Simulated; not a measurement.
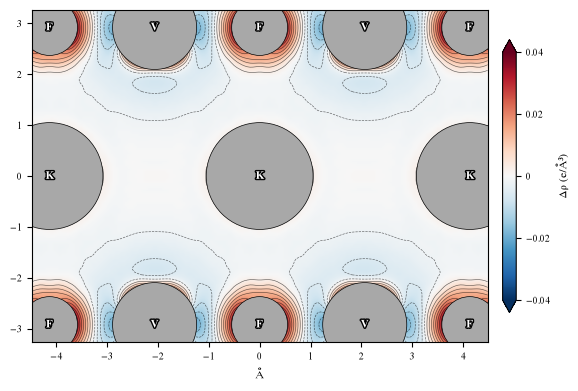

KVF$_{3}$. Difference of the valence pseudo-densities of two functionals at the same geometry, on the (101) plane of the calculation cell: one of PBE and r2SCAN less the other.

Both computed with an electronic-structure code (plane waves, PAW), on the same k-point mesh. Grey discs cover the atomic cores.

**Which was subtracted from which, and what does the map show?**

It is r2SCAN less PBE. Against PBE, r2SCAN gives less density around V (−0.008 e/Å³ on average at 1.1 Å from the nucleus), more density around F (+0.012 e/Å³ on average at 0.7 Å from the nucleus) and a change of −0.011 e/Å³ at the midpoint of V–F.

Of two timed runs behind this (inputs of 5 atoms), the shorter took 6.3 s of wall time and the longer 15 s, on one thread of Intel Xeon 6975P-C (Granite Rapids). The hosts were shared with other jobs. The program was a development build.
